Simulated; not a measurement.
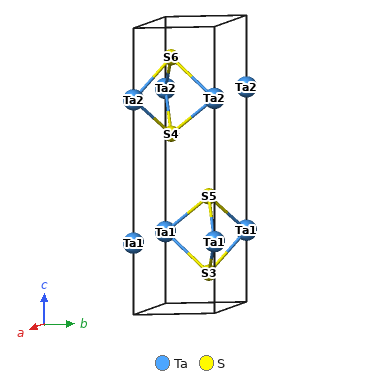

The system is TaS2 (P6_3/mmc, No. 194; 6 atoms in the cell); the picture shows the reference structure. 
- The energy is mapped over volume and the cell's shape.
- The first coordinate is: volume per atom; the second: c/a of the conventional cell.
- Nothing is relaxed (fractional coordinates fixed).
- The grid has 7 × 7 points.
- Points are written as (first, second).
- Energies: meV/atom, counted from the lowest grid point.
- These are results of DFT PBE+D3(BJ), scalar-relativistic, plane waves, PAW, not measurements. Settings: cutoff 420 eV, k-mesh 15×15×4 in the order of the run's cell vectors, gaussian smearing 0.15 eV, no spin polarisation.

Its coordinates:

```xyz
6
Lattice="3.3004 0.0000 0.0000 -1.6502 2.8582 0.0000 0.0000 0.0000 11.7398" Properties=species:S:1:pos:R:3 pbc="T T T"
Ta    0.0000    0.0000    2.9350
Ta    0.0000    0.0000    8.8049
S     0.0000    1.9055    1.3688
S     1.6502    0.9527    7.2387
S     0.0000    1.9055    4.5011
S     1.6502    0.9527   10.3711
```

The input of one point:

```yaml
crystal:
  lattice:
    - [3.3003542355, 0.0, 0.0]
    - [-1.6501771177, 2.8581906094, 0.0]
    - [0.0, 0.0, 11.7398491131]
  atoms:
    - { symbol: Ta, position: [0.0, 0.0, 0.25] }
    - { symbol: Ta, position: [0.0, 0.0, 0.75] }
    - { symbol: S, position: [0.3333333333, 0.6666666667, 0.1165932393] }
    - { symbol: S, position: [0.6666666667, 0.3333333333, 0.6165932393] }
    - { symbol: S, position: [0.3333333333, 0.6666666667, 0.3834067607] }
    - { symbol: S, position: [0.6666666667, 0.3333333333, 0.8834067607] }
basis:
  ecutwfc: 420
kpoints:
  mp_grid: { grid: [15, 15, 4] }
hamiltonian:
  xc: pbe
  dispersion: d3bj
scf:
  occupations: { method: gaussian, width: 0.15 }
output:
  forces: true
  stress: true
  eigenvalues: true
  write_density: true
  write_potential: true
  elf: true
  volumetric_format: npy
```

Range: volume per atom from 16.24 to 20.67 Å³; c/a of the conventional cell from 3.153 to 4.013.

What will the energy surface look like?

Answer. The lowest grid point is at (18.46 Å³, 3.557). It is the only kind of minimum in the scanned range. The highest grid point, (16.24 Å³, 4.013), lies 238 meV/atom above the lowest. Round the minimum the two coordinates are nearly uncoupled.

```
c/a of the conventional cell ↓, volume per atom →  16.24  16.98  17.72  18.46  19.20  19.93  20.67
                                            4.013    238    156    113    102    116    151    203
                                            3.855    184    101     57     45     59     93    145
                                            3.703    154     69     24     11     24     58    109
                                            3.557    145     60     14      0     12     45     95
                                            3.417    156     71     25     10     21     54    103
                                            3.282    187    101     55     40     50     82    130
                                            3.153    231    147    101     86     97    128    176
```

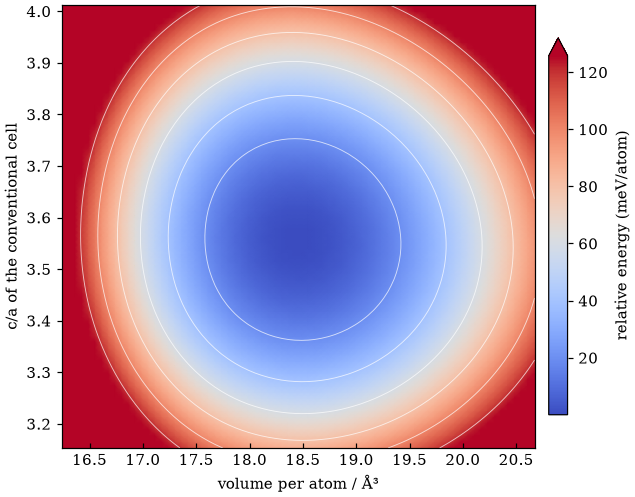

In the figure: a smooth colour map with a few white contour lines, one colour for all values above the top of the scale. Between grid points the surface is interpolated.

Time for the 49 points that were run: 11 min on 4 threads of Intel(R) Xeon(R) Processor @ 2.50GHz (Skylake/Cascade Lake), on a shared host.
